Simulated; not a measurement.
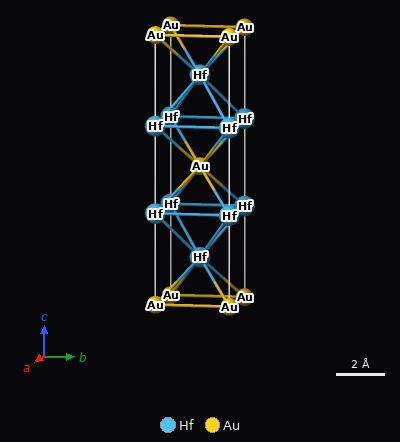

**Figure 1.** The structure as given in the input (ball-and-stick view of the cell 2 times as large as that of the calculation, set on its symmetry axes, seen slightly off an axis). An atom can appear more than once, as a periodic image.

## Phonon calculation of Hf₂Au (part 1 of 2)

Hf₂Au (3 atoms in the cell), computed with DFT PBEsol, scalar-relativistic, plane waves, PAW, no spin polarisation.

The structure derives from an entry of the Crystallography Open Database. It belongs to a series of runs on one base structure; here: electron-phonon coupling, resistivity and closed forms of Tc.

Input file:
```yaml
crystal:
  lattice:
    - [-1.6035646107, 1.6035646107, 5.7848083535]
    - [1.6035646107, -1.6035646107, 5.7848083535]
    - [1.6035646107, 1.6035646107, -5.7848083535]
  atoms:
    - { symbol: Hf, position: [0.3379825589, 0.3379825589, 0.0] }
    - { symbol: Hf, position: [0.6620174411, 0.6620174411, 0.0] }
    - { symbol: Au, position: [0.0, 0.0, 0.0] }
basis:
  ecutwfc: 420
  ecutrho_ratio: 4
kpoints:
  mp_grid: { grid: [14, 14, 14] }
hamiltonian:
  xc: pbesol
scf:
  occupations: { method: methfessel_paxton, width: 0.2 }
output: {}
phonons:
  supercell: [2, 2, 2]
  qpath:
    path:
      - [[0.0, 0.0, 0.0], [0.0, 0.0, 0.5], [0.25, 0.25, 0.25], [0.0, 0.5, 0.0], [0.0, 0.0, 0.0], [0.5, 0.5, -0.5], [0.26921034, 0.73078966, -0.26921034]]
      - [[-0.26921034, 0.26921034, 0.26921034], [0.0, 0.0, 0.0]]
      - [[0.0, 0.0, 0.5], [-0.03842067, 0.03842067, 0.5]]
      - [[0.5, 0.5, -0.03842067], [0.5, 0.5, -0.5]]
    npoints: 6
  electrical_resistivity: { mesh: [28, 28, 28], temperatures: [50, 100, 200, 300, 500] }
  superconductivity: { mesh: [28, 28, 28], eliashberg_equations: false }
```

Launch command:
```bash
dft run input.yaml --threads 8 --pin off --max-ram 15360MiB --backend cpu --events-out ev --progress --plain --runs-dir out
```

The program's output:
```
Engine: dft, aarch64-unknown-linux-gnu
Pseudopotentials: kind: paw
Pseudopotential: Hf, paw, valence charge 26, recommended cutoff 420 eV (normal), Hf.paw
Pseudopotential: Au, paw, valence charge 19, recommended cutoff 420 eV (normal), Au.paw
Functional definition: PBEsol
  exchange = pbesol_x
  correlation = pbesol_c
Crystal: 24 atoms, lattice volume = 476.005 Å³
Basis set: ecut = 420 eV, 9295 PW (Γ), exchange–correlation on 180×180×180 points (8 copies of the dense FFT grid, shifted against one another)
Bands: 344, of which v1, the nominal top of the filled ones, is band 284 counted from 1 (283 counted from 0)
Symmetry: 128 space group operations
k-points: 40 of 343
Non-local potential: Hf, projectors of the file, l = 0: 3, l = 1: 2, l = 2: 2, l = 3: 3
Non-local potential: Au, projectors of the file, l = 0: 3, l = 1: 2, l = 2: 2, l = 3: 1
PAW form: soft (Blöchl's): semilocal exchange-correlation on the pseudo side does not see the compensation charge
PAW frozen core: Hf, regenerated for the run's functional, and the local potential with it (the file was generated under x = pbe(κ = 0.804, μ = 0.2195149727645171), c = pbe(β = 0.06672455060314922))
PAW frozen core: Au, regenerated for the run's functional, and the local potential with it (the file was generated under x = pbe(κ = 0.804, μ = 0.2195149727645171), c = pbe(β = 0.06672455060314922))
PAW one-centre angular grid: Hf, 590 points (default); XC on 64 Gauss nodes
PAW one-centre angular grid: Au, 590 points (default); XC on 64 Gauss nodes
Initial density: handed on by an earlier stage of this run
Initial wavefunctions: those handed on with the density
Functional: x = pbesol(κ = 0.804, μ = 0.12345679012345678), c = pbesol(β = 0.046)
SCF iter   1: F=—  HF=-353635.976045 eV  |F-HF|=—  |Δ(HF+E_count)|=         —  Δρ=5.52e-8  dr2=3.54e-11  ethr=1.00e-12  ⟨swp⟩=3.0  Hψ=34438  notcnv=0
preconditioner: auto → Kerker (q_TF=auto, 2.810 Å⁻¹)  [metal: Δε(μ)=0.015 eV  Ē_g=16.131 eV  σ=0.200 eV  W_gap=0.07  n_scr=166 (ndim 8)  ℏωp=37.0 eV  f_vac=0.000  D(μ)=8.89/eV (n_scr^D=50)]
SCF iter   2: F=-353635.976045 eV  HF=-353635.976045 eV  |F-HF|=0.00e0  |Δ(HF+E_count)|=    0.00e0  S|Δr|=    0.00e0  Δρ=2.20e-8  dr2=9.41e-12  ethr=1.00e-12  ⟨swp⟩=3.5  Hψ=37204  notcnv=0
SCF 1 converged in 2 iterations: F = -353635.976045 eV  dr2 = 9.41e-12
  greatest PAW one-centre occupation: 1.001 electrons in one spin orbital (limit 2), on the Au atom at site 23 (counted from 0), in its partial waves of l = 0
phonons: the bands overlap, so this run is a metal and interpolates without the dipole-dipole term. If the crystal is really an insulator or semiconductor, its LO-TO splitting is missing
Symmetry: 2 space group operations
k-points: 100 of 343 (time reversal used)
Initial wavefunctions: pseudopotential atomic-orbital guess (no wavefunctions were taken with the density)
iter 1 solved again at ethr=6.34e-8 eV; its pass at ethr=3.10e-3 eV (dr2=3.60e-4 eV) is discarded
SCF iter   1: F=—  HF=-353635.976054 eV  |F-HF|=—  |Δ(HF+E_count)|=         —  Δρ=1.60e-4  dr2=3.25e-4  ethr=6.34e-8  ⟨swp⟩=3.2  Hψ=202998  notcnv=0
SCF iter   2: F=—  HF=-353635.976038 eV  |F-HF|=—  |Δ(HF+E_count)|=   1.67e-5  S|Δr|=    0.00e0  Δρ=9.23e-5  dr2=1.18e-4  ethr=5.73e-8  ⟨swp⟩=1.4  Hψ=35476  notcnv=0
SCF iter   3: F=—  HF=-353635.975990 eV  |F-HF|=—  |Δ(HF+E_count)|=   4.75e-5  S|Δr|=    0.00e0  Δρ=1.49e-5  dr2=2.84e-6  ethr=2.08e-8  ⟨swp⟩=2.1  Hψ=58371  notcnv=0
SCF iter   4: F=—  HF=-353635.976034 eV  |F-HF|=—  |Δ(HF+E_count)|=   4.39e-5  S|Δr|=    0.00e0  Δρ=1.02e-5  dr2=7.16e-7  ethr=5.00e-10  ⟨swp⟩=2.2  Hψ=62680  notcnv=0
SCF iter   5: F=—  HF=-353635.976034 eV  |F-HF|=—  |Δ(HF+E_count)|=   2.30e-7  S|Δr|=    0.00e0  Δρ=3.67e-6  dr2=2.00e-7  ethr=1.26e-10  ⟨swp⟩=2.0  Hψ=56673  notcnv=0
SCF iter   6: F=—  HF=-353635.976034 eV  |F-HF|=—  |Δ(HF+E_count)|=   3.97e-8  S|Δr|=    0.00e0  Δρ=1.22e-6  dr2=2.89e-8  ethr=3.53e-11  ⟨swp⟩=2.9  Hψ=61885  notcnv=0
SCF iter   7: F=—  HF=-353635.976034 eV  |F-HF|=—  |Δ(HF+E_count)|=   5.01e-9  S|Δr|=    0.00e0  Δρ=4.86e-7  dr2=1.48e-9  ethr=5.09e-12  ⟨swp⟩=2.0  Hψ=53632  notcnv=0
SCF iter   8: F=—  HF=-353635.976034 eV  |F-HF|=—  |Δ(HF+E_count)|=   1.75e-9  S|Δr|=    0.00e0  Δρ=1.77e-7  dr2=1.61e-10  ethr=1.00e-12  ⟨swp⟩=2.1  Hψ=48184  notcnv=0
SCF iter   9: F=—  HF=-353635.976034 eV  |F-HF|=—  |Δ(HF+E_count)|=    0.00e0  S|Δr|=    0.00e0  Δρ=5.14e-8  dr2=1.28e-11  ethr=1.00e-12  ⟨swp⟩=1.0  Hψ=34400  notcnv=0
SCF iter  10: F=-353635.976034 eV  HF=-353635.976034 eV  |F-HF|=0.00e0  |Δ(HF+E_count)|=  5.82e-11  S|Δr|=    0.00e0  Δρ=1.86e-8  dr2=2.43e-12  ethr=1.00e-12  ⟨swp⟩=9.3  Hψ=171177  notcnv=0
SCF 2 converged in 10 iterations: F = -353635.976034 eV  dr2 = 2.43e-12
  greatest PAW one-centre occupation: 1.001 electrons in one spin orbital (limit 2), on the Au atom at site 2 (counted from 0), in its partial waves of l = 0
iter 1 solved again at ethr=2.44e-8 eV; its pass at ethr=3.10e-3 eV (dr2=1.38e-4 eV) is discarded
SCF iter   1: F=—  HF=-353635.975988 eV  |F-HF|=—  |Δ(HF+E_count)|=         —  Δρ=8.28e-5  dr2=1.02e-4  ethr=2.44e-8  ⟨swp⟩=4.0  Hψ=208808  notcnv=0
preconditioner: auto → Kerker (q_TF=auto, 2.810 Å⁻¹)  [metal: Δε(μ)=0.015 eV  Ē_g=16.131 eV  σ=0.200 eV  W_gap=0.06  n_scr=166 (ndim 8)  ℏωp=37.0 eV  f_vac=0.000  D(μ)=8.89/eV (n_scr^D=50)]
SCF iter   2: F=—  HF=-353635.975980 eV  |F-HF|=—  |Δ(HF+E_count)|=   8.01e-6  S|Δr|=    0.00e0  Δρ=4.54e-5  dr2=3.48e-5  ethr=1.80e-8  ⟨swp⟩=1.0  Hψ=34413  notcnv=0
SCF iter   3: F=—  HF=-353635.976013 eV  |F-HF|=—  |Δ(HF+E_count)|=   3.29e-5  S|Δr|=    0.00e0  Δρ=1.18e-5  dr2=2.11e-6  ethr=6.12e-9  ⟨swp⟩=2.3  Hψ=55286  notcnv=0
SCF iter   4: F=—  HF=-353635.976012 eV  |F-HF|=—  |Δ(HF+E_count)|=   8.09e-7  S|Δr|=    0.00e0  Δρ=8.31e-6  dr2=6.82e-7  ethr=3.71e-10  ⟨swp⟩=2.1  Hψ=62342  notcnv=0
SCF iter   5: F=—  HF=-353635.976012 eV  |F-HF|=—  |Δ(HF+E_count)|=   2.27e-7  S|Δr|=    0.00e0  Δρ=2.48e-6  dr2=6.94e-8  ethr=1.20e-10  ⟨swp⟩=2.0  Hψ=55229  notcnv=0
SCF iter   6: F=—  HF=-353635.976012 eV  |F-HF|=—  |Δ(HF+E_count)|=   1.71e-8  S|Δr|=    0.00e0  Δρ=7.08e-7  dr2=6.78e-9  ethr=1.22e-11  ⟨swp⟩=2.2  Hψ=62612  notcnv=0
SCF iter   7: F=—  HF=-353635.976012 eV  |F-HF|=—  |Δ(HF+E_count)|=  9.31e-10  S|Δr|=    0.00e0  Δρ=3.54e-7  dr2=9.14e-10  ethr=1.19e-12  ⟨swp⟩=2.1  Hψ=61165  notcnv=0
SCF iter   8: F=—  HF=-353635.976012 eV  |F-HF|=—  |Δ(HF+E_count)|=  8.15e-10  S|Δr|=    0.00e0  Δρ=1.56e-7  dr2=1.99e-10  ethr=1.00e-12  ⟨swp⟩=2.0  Hψ=45858  notcnv=0
SCF iter   9: F=—  HF=-353635.976012 eV  |F-HF|=—  |Δ(HF+E_count)|=    0.00e0  S|Δr|=    0.00e0  Δρ=6.86e-8  dr2=4.94e-11  ethr=1.00e-12  ⟨swp⟩=1.0  Hψ=34400  notcnv=0
SCF iter  10: F=-353635.976012 eV  HF=-353635.976012 eV  |F-HF|=0.00e0  |Δ(HF+E_count)|=  5.82e-11  S|Δr|=    0.00e0  Δρ=2.89e-8  dr2=5.39e-12  ethr=1.00e-12  ⟨swp⟩=7.7  Hψ=178770  notcnv=0
SCF 3 converged in 10 iterations: F = -353635.976012 eV  dr2 = 5.39e-12
  greatest PAW one-centre occupation: 1.001 electrons in one spin orbital (limit 2), on the Au atom at site 14 (counted from 0), in its partial waves of l = 0
Symmetry: 8 space group operations
k-points: 40 of 343 (time reversal used)
iter 1 solved again at ethr=5.56e-8 eV; its pass at ethr=3.10e-3 eV (dr2=3.16e-4 eV) is discarded
SCF iter   1: F=—  HF=-353635.975992 eV  |F-HF|=—  |Δ(HF+E_count)|=         —  Δρ=9.34e-5  dr2=2.95e-4  ethr=5.56e-8  ⟨swp⟩=3.4  Hψ=81321  notcnv=0
preconditioner: auto → Kerker (q_TF=auto, 2.810 Å⁻¹)  [metal: Δε(μ)=0.015 eV  Ē_g=16.131 eV  σ=0.200 eV  W_gap=0.07  n_scr=166 (ndim 8)  ℏωp=37.0 eV  f_vac=0.000  D(μ)=8.90/eV (n_scr^D=50)]
SCF iter   2: F=—  HF=-353635.975988 eV  |F-HF|=—  |Δ(HF+E_count)|=   4.49e-6  S|Δr|=    0.00e0  Δρ=5.08e-5  dr2=9.83e-5  ethr=5.20e-8  ⟨swp⟩=1.0  Hψ=13760  notcnv=0
SCF iter   3: F=—  HF=-353635.975993 eV  |F-HF|=—  |Δ(HF+E_count)|=   4.74e-6  S|Δr|=    0.00e0  Δρ=1.44e-5  dr2=6.77e-6  ethr=1.73e-8  ⟨swp⟩=2.4  Hψ=20226  notcnv=0
SCF iter   4: F=—  HF=-353635.976007 eV  |F-HF|=—  |Δ(HF+E_count)|=   1.41e-5  S|Δr|=    0.00e0  Δρ=1.02e-5  dr2=1.14e-6  ethr=1.19e-9  ⟨swp⟩=2.1  Hψ=23260  notcnv=0
SCF iter   5: F=—  HF=-353635.976006 eV  |F-HF|=—  |Δ(HF+E_count)|=   2.84e-7  S|Δr|=    0.00e0  Δρ=2.88e-6  dr2=1.62e-7  ethr=2.00e-10  ⟨swp⟩=2.0  Hψ=24252  notcnv=0
SCF iter   6: F=—  HF=-353635.976006 eV  |F-HF|=—  |Δ(HF+E_count)|=   1.47e-8  S|Δr|=    0.00e0  Δρ=1.05e-6  dr2=2.02e-8  ethr=2.86e-11  ⟨swp⟩=2.1  Hψ=24927  notcnv=0
SCF iter   7: F=—  HF=-353635.976006 eV  |F-HF|=—  |Δ(HF+E_count)|=   1.92e-9  S|Δr|=    0.00e0  Δρ=6.25e-7  dr2=5.24e-9  ethr=3.55e-12  ⟨swp⟩=2.1  Hψ=24810  notcnv=0
SCF iter   8: F=—  HF=-353635.976006 eV  |F-HF|=—  |Δ(HF+E_count)|=   2.27e-9  S|Δr|=    0.00e0  Δρ=3.24e-7  dr2=6.98e-10  ethr=1.00e-12  ⟨swp⟩=2.0  Hψ=24785  notcnv=0
SCF iter   9: F=—  HF=-353635.976006 eV  |F-HF|=—  |Δ(HF+E_count)|=  2.91e-10  S|Δr|=    0.00e0  Δρ=8.51e-8  dr2=8.72e-11  ethr=1.00e-12  ⟨swp⟩=1.0  Hψ=13760  notcnv=0
SCF iter  10: F=—  HF=-353635.976006 eV  |F-HF|=—  |Δ(HF+E_count)|=  1.16e-10  S|Δr|=    0.00e0  Δρ=3.38e-8  dr2=7.84e-12  ethr=1.00e-12  ⟨swp⟩=1.0  Hψ=13760  notcnv=0
SCF iter  11: F=-353635.976006 eV  HF=-353635.976006 eV  |F-HF|=0.00e0  |Δ(HF+E_count)|=    0.00e0  S|Δr|=    0.00e0  Δρ=1.70e-8  dr2=3.05e-12  ethr=1.00e-12  ⟨swp⟩=8.7  Hψ=68060  notcnv=0
SCF 4 converged in 11 iterations: F = -353635.976006 eV  dr2 = 3.05e-12
iter 1 solved again at ethr=6.49e-9 eV; its pass at ethr=3.10e-3 eV (dr2=3.69e-5 eV) is discarded
SCF iter   1: F=—  HF=-353635.975999 eV  |F-HF|=—  |Δ(HF+E_count)|=         —  Δρ=8.24e-7  dr2=2.89e-9  ethr=6.49e-9  ⟨swp⟩=4.8  Hψ=95975  notcnv=0
SCF iter   2: F=—  HF=-353635.976022 eV  |F-HF|=—  |Δ(HF+E_count)|=   2.27e-5  S|Δr|=    0.00e0  Δρ=4.34e-7  dr2=6.56e-10  ethr=1.00e-12  ⟨swp⟩=5.5  Hψ=37447  notcnv=0
SCF iter   3: F=—  HF=-353635.976022 eV  |F-HF|=—  |Δ(HF+E_count)|=  1.16e-10  S|Δr|=    0.00e0  Δρ=1.60e-7  dr2=1.16e-10  ethr=1.00e-12  ⟨swp⟩=1.0  Hψ=13760  notcnv=0
SCF iter   4: F=—  HF=-353635.976022 eV  |F-HF|=—  |Δ(HF+E_count)|=    0.00e0  S|Δr|=    0.00e0  Δρ=4.97e-8  dr2=2.09e-11  ethr=1.00e-12  ⟨swp⟩=1.0  Hψ=13760  notcnv=0
SCF iter   5: F=—  HF=-353635.976022 eV  |F-HF|=—  |Δ(HF+E_count)|=  5.82e-11  S|Δr|=    0.00e0  Δρ=2.61e-8  dr2=8.12e-12  ethr=1.00e-12  ⟨swp⟩=9.0  Hψ=70622  notcnv=0
SCF iter   6: F=-353635.976022 eV  HF=-353635.976022 eV  |F-HF|=0.00e0  |Δ(HF+E_count)|=  5.82e-11  S|Δr|=    0.00e0  Δρ=1.26e-8  dr2=2.14e-12  ethr=1.00e-12  ⟨swp⟩=5.0  Hψ=53954  notcnv=0
SCF 5 converged in 6 iterations: F = -353635.976022 eV  dr2 = 2.14e-12
Crystal: 3 atoms, lattice volume = 59.501 Å³
Basis set: ecut = 420 eV, 1135 PW (Γ), exchange–correlation on 90×90×90 points (8 copies of the dense FFT grid, shifted against one another)
Bands: 43, of which v1, the nominal top of the filled ones, is band 36 counted from 1 (35 counted from 0)
Symmetry: 16 space group operations
k-points: 244 of 2744
Initial density: superposition of atomic densities (neutral atoms: chi_scale 0, normalization atom), corrected by the library's trained network
Initial wavefunctions: pseudopotential atomic-orbital guess
SCF iter   1: F=—  HF=-44204.498582 eV  |F-HF|=—  |Δ(HF+E_count)|=         —  Δρ=5.71e-3  dr2=1.78e-2  ethr=1.77e-3  ⟨swp⟩=4.7  Hψ=31666  notcnv=0
preconditioner: auto → Kerker (q_TF=auto, 2.810 Å⁻¹)  [metal: Δε(μ)=0.004 eV  Ē_g=16.132 eV  σ=0.200 eV  W_gap=0.02  n_scr=24 (ndim 8)  ℏωp=37.0 eV  f_vac=0.000  D(μ)=1.09/eV (n_scr^D=2)]
SCF iter   2: F=—  HF=-44204.496775 eV  |F-HF|=—  |Δ(HF+E_count)|=   1.81e-3  S|Δr|=    0.00e0  Δρ=2.52e-3  dr2=2.08e-3  ethr=2.51e-5  ⟨swp⟩=2.0  Hψ=14609  notcnv=0
SCF iter   3: F=—  HF=-44204.496958 eV  |F-HF|=—  |Δ(HF+E_count)|=   1.83e-4  S|Δr|=    0.00e0  Δρ=9.15e-4  dr2=2.30e-4  ethr=2.93e-6  ⟨swp⟩=2.0  Hψ=11612  notcnv=0
SCF iter   4: F=—  HF=-44204.497075 eV  |F-HF|=—  |Δ(HF+E_count)|=   1.17e-4  S|Δr|=    0.00e0  Δρ=2.36e-4  dr2=1.92e-5  ethr=3.24e-7  ⟨swp⟩=2.0  Hψ=18732  notcnv=0
SCF iter   5: F=—  HF=-44204.497035 eV  |F-HF|=—  |Δ(HF+E_count)|=   3.98e-5  S|Δr|=    0.00e0  Δρ=1.06e-4  dr2=5.97e-6  ethr=2.70e-8  ⟨swp⟩=2.6  Hψ=19041  notcnv=0
SCF iter   6: F=—  HF=-44204.497006 eV  |F-HF|=—  |Δ(HF+E_count)|=   2.92e-5  S|Δr|=    0.00e0  Δρ=2.61e-5  dr2=4.33e-7  ethr=8.41e-9  ⟨swp⟩=2.0  Hψ=15547  notcnv=0
SCF iter   7: F=—  HF=-44204.497006 eV  |F-HF|=—  |Δ(HF+E_count)|=   1.37e-7  S|Δr|=    0.00e0  Δρ=6.45e-6  dr2=2.61e-8  ethr=6.09e-10  ⟨swp⟩=2.0  Hψ=18690  notcnv=0
SCF iter   8: F=—  HF=-44204.497006 eV  |F-HF|=—  |Δ(HF+E_count)|=   5.09e-9  S|Δr|=    0.00e0  Δρ=1.29e-6  dr2=1.32e-9  ethr=3.68e-11  ⟨swp⟩=2.0  Hψ=18497  notcnv=0
SCF iter   9: F=—  HF=-44204.497006 eV  |F-HF|=—  |Δ(HF+E_count)|=  5.53e-10  S|Δr|=    0.00e0  Δρ=4.38e-7  dr2=2.32e-10  ethr=1.85e-12  ⟨swp⟩=2.1  Hψ=18555  notcnv=0
SCF iter  10: F=-44204.497006 eV  HF=-44204.497006 eV  |F-HF|=0.00e0  |Δ(HF+E_count)|=  5.82e-11  S|Δr|=    0.00e0  Δρ=1.07e-7  dr2=1.14e-11  ethr=1.00e-12  ⟨swp⟩=3.6  Hψ=29404  notcnv=0
SCF 6 converged in 10 iterations: F = -44204.497006 eV  dr2 = 1.14e-11
NSCF: frozen V_eff on 1639 k-points
SCF converged after 2 iterations
Stability not checked: this state was not tested for a lower state beside it, because cold or Methfessel-Paxton smearing, or corrected tetrahedra, fill the levels in a way that the test cannot read (fill_not_monotonic; see scf.lower_state_search)
Free energy (F): -353635.976045 eV
Harris-Foulkes:  -353635.976045 eV  (|F-HF|=0.00e0)
Internal energy: -353635.979307 eV  (E = F + TS)
E sigma→0 (E₀):  -353635.976861 eV
Entropy (-TS):   0.003262 eV (0.136 meV/atom)
Fermi energy:    20.945518 eV
--- Per-component energies (eV) ---
  E_band       = -743.693908
  E_kinetic    = 11626.612286
  E_local      = -92995.562060  (includes V_loc(G=0)·N_el)
  E_nonlocal   = -19225.467356
  E_hartree    = 43254.020996
  E_xc         = -6590.323622
  E_vxc        = -6470.462281  (∫ρ·V_xc dr)
  E_paw        = -185429.146423  (= ΣΔE_a)
  E_vpaw       = 19813.133169  (= ΣTr[D̂ρ^β])
  E_aug_tail   = 0.010475  (compensation charges beyond the density's cutoff)
  E_ewald      = -104298.616901
  E_core_change = 22.493298  (= ΣΔE_core)
  E_smearing   = 0.003262  (= −TS)
  E_closure    = -0.000000  (closes the sum)
  Σ components = -353635.976045   (vs F -353635.976045, Δ=0.00e0)
--- Forces (eV/Å), atoms counted from 1 ---
  atom   1  Hf    -0.00000000    -0.00000000    -0.00307127
  atom   2  Hf     0.00000000     0.00000000     0.00307127
  atom   3  Au     0.00000000    -0.00000000    -0.00000000
  atom   4  Hf    -0.00000000    -0.00000000    -0.00307127
  atom   5  Hf     0.00000000     0.00000000     0.00307127
  atom   6  Au     0.00000000    -0.00000000     0.00000000
  atom   7  Hf    -0.00000000    -0.00000000    -0.00307127
  atom   8  Hf     0.00000000    -0.00000000     0.00307127
  atom   9  Au     0.00000000    -0.00000000    -0.00000000
  atom  10  Hf    -0.00000000    -0.00000000    -0.00307127
  atom  11  Hf     0.00000000    -0.00000000     0.00307127
  atom  12  Au     0.00000000    -0.00000000    -0.00000000
  atom  13  Hf    -0.00000000    -0.00000000    -0.00307127
  atom  14  Hf     0.00000000     0.00000000     0.00307127
  atom  15  Au     0.00000000    -0.00000000    -0.00000000
  atom  16  Hf    -0.00000000    -0.00000000    -0.00307127
  atom  17  Hf    -0.00000000    -0.00000000     0.00307127
  atom  18  Au     0.00000000    -0.00000000     0.00000000
  atom  19  Hf    -0.00000000    -0.00000000    -0.00307127
  atom  20  Hf     0.00000000    -0.00000000     0.00307127
  atom  21  Au     0.00000000    -0.00000000    -0.00000000
  atom  22  Hf    -0.00000000     0.00000000    -0.00307127
  atom  23  Hf     0.00000000     0.00000000     0.00307127
  atom  24  Au     0.00000000    -0.00000000     0.00000000
  max |Σ_I F_I| component: 2.39e-17 eV/Å
--- Band table (eV; the first three rows and the last of 40) ---
```

Time and hardware: the PBEsol phonon run behind this took 34 min on 8 threads of Arm Neoverse V1, with a peak memory of 13 GiB. The host was shared, so the time is rough. The program was a development build.
